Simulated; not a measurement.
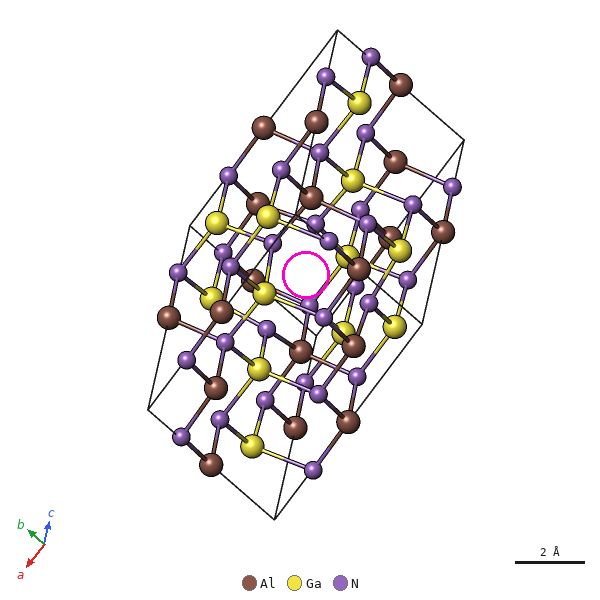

The image is a ball-and-stick drawing of a crystal, viewed from a general direction. The supercell is outlined; an atom on or near a face, edge or corner is repeated at each equivalent position. The host is AlGaN2, in a cell of 32 sites, and the cell carries a charge of -1. A ring marks the defect's site.

Q: How does this supercell depart from the perfect host?

A: An aluminium vacancy. Around the empty site lie four N at about 2.1 Å.

The atoms were relaxed in the host's cell with DFT PBE, scalar-relativistic, plane waves, PAW.

The PBE relaxation behind this needed 41 s of wall time on 4 threads of Intel Xeon at 2.5 GHz (Skylake/Cascade Lake). Shared machine; development build.
